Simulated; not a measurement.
Input

```
crystal:
  lattice:
    - [1.4841249513, 0.8568599401, 5.7198027183]
    - [-1.4841249513, 0.8568599401, 5.7198027183]
    - [0.0, -1.7137198802, 5.7198027183]
  atoms:
    - { symbol: Cr, position: [0.5, 0.5, 0.5], spin: 2.68 }
    - { symbol: Cu, position: [0.0, 0.0, 0.0], spin: 0.05 }
    - { symbol: O, position: [0.1082869415, 0.1082869415, 0.1082869415] }
    - { symbol: O, position: [0.8917130585, 0.8917130585, 0.8917130585] }
basis:
  ecutwfc: 420
  ecutrho_ratio: 4
kpoints:
  mp_grid: { grid: [10, 10, 10] }
hamiltonian:
  xc: pbe
  hubbard:
    sites:
      - { species: Cr, l: d, u_eff: 1.7 }
      - { species: Cu, l: d, u_eff: 4.0 }
scf:
  occupations: { method: gaussian, width: 0.05 }
  lower_state_search: "off"
output:
  forces: true
  stress: true
  eigenvalues: true
  populations: true
  hubbard: { sites: [{ species: Cr, l: d }, { species: Cu, l: d }] }
  eigenstates:
    nscf_kmesh: { grid: [18, 18, 18] }
    de_dk: true
    e_range: [-2.5, 4.208788835094]
  write_density: true
  write_potential: true
  elf: true
  volumetric_format: npy
magnetization:
  spin_polarized: true
checkpoint:
  read: start.run
  write: ck
  compress: false
  write_wavefunctions: false
  write_every: 100000
```

Run with:

```sh
dft run input.yaml --threads 4 --pin off --max-ram 9216MiB --backend cpu --events-out ev --progress --plain --runs-dir out
```

Below, planes, directions and counts refer to the conventional cell (a = 2.97 Å, b = 2.97 Å, c = 17.16 Å, α = 90.00°, β = 90.00°, γ = 120.00°).

Space group R-3m; started from the CrCuO2 prototype; computed pressure about 7 GPa in this cell; Hubbard U of 1.7 eV on Cr d and 4 eV on Cu d only; spin-polarised.

The calculation used an electronic-structure code, DFT PBE+U, scalar-relativistic, plane waves, PAW.

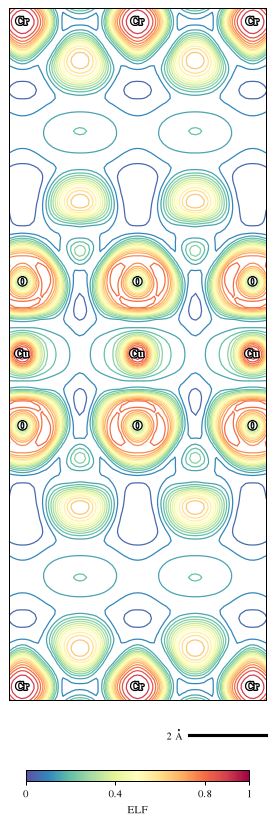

CrCuO₂. ELF on the (010) plane of the conventional cell.

> What do the fields say about this system?

The section cuts through Cr, Cu and O sites.
Atoms just off the plane (Cr, 0.9 Å away, Cu, 0.9 Å away and O, 0.9 Å away) can leave unmarked features too.
Cu–O (1.86 Å): the ELF peaks at about 0.85 in the valence shell of O, 0.6 Å from its nucleus, and is about 0.25 at the midpoint; no shared electron pair shows on this line.
The features right at Cr and Cu lie inside the PAW spheres, where the map follows smoothed inner orbitals and isn't to be read closely.

> Does the calculation give a band gap?

It is gapped, with a Kohn–Sham gap of 1.7 eV at the computed k-points, an upper bound to the gap of this method.

Run time: the PBE+U single point behind this (4 atoms in its input) needed 8.2 s of wall time on 4 threads of AMD EPYC 9R45 (Zen 5), with a peak memory of 1.3 GiB. The host was shared with other jobs. The program was a development build.
